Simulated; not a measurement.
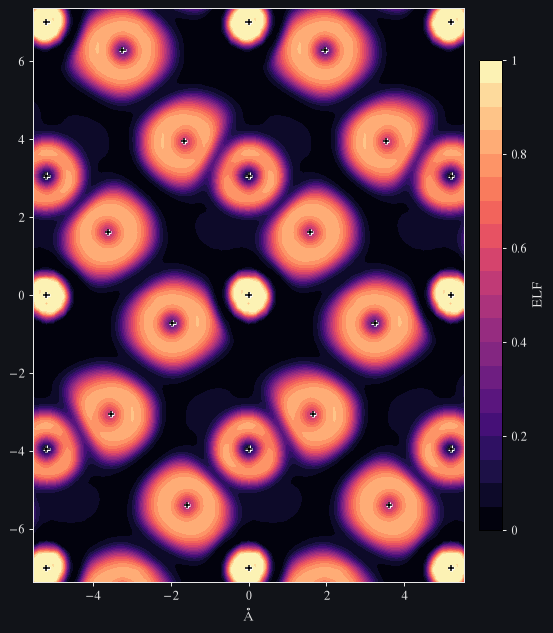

The electron localisation function on a plane through atoms (crosses mark nuclei in the plane).

Level of theory: DFT PBE, scalar-relativistic, plane waves, PAW.

Candidates:
A. LiNbO3, a = 9.94 Å, b = 5.19 Å, c = 5.77 Å, α = 90.00°, β = 124.10°, γ = 90.00°. Space group Cc; changed on purpose from its base cell (strain +0.1312 x Voigt [0, 1, 0, 0, 0, 0], atoms carried along); not relaxed (largest force 1.6 eV/Å); computed pressure about −19 GPa in this cell.
B. Ti3Al, a = 4.58 Å, b = 6.04 Å, c = 4.87 Å, α = 90.01°, β = 90.00°, γ = 90.00°. Space group Pmma; a generated structure, not necessarily the stable one; computed without spin polarisation.

> Which candidate gave the map?

Candidate A: LiNbO3 on the (101) plane of the conventional cell, which holds Li, Nb and O. Nb–O (1.89 Å): the ELF peaks at about 0.80 in the valence shell of O, 0.5 Å from its nucleus, and drops to about 0.30 between the two atoms (no localised pair shows between them). Li–O (2.08 Å): the ELF peaks at about 0.85 in the valence shell of O, 0.7 Å from its nucleus, and falls to about 0 next to Li: an ionic contact with no shared pair.

Of two timed runs behind this (PBE single point; inputs of 8 to 10 atoms), the shorter took 40 s of wall time and the longer 88 s, on 2 threads of Intel Xeon at 2.5 GHz (Skylake/Cascade Lake). The hosts were shared with other jobs. The program was a development build.
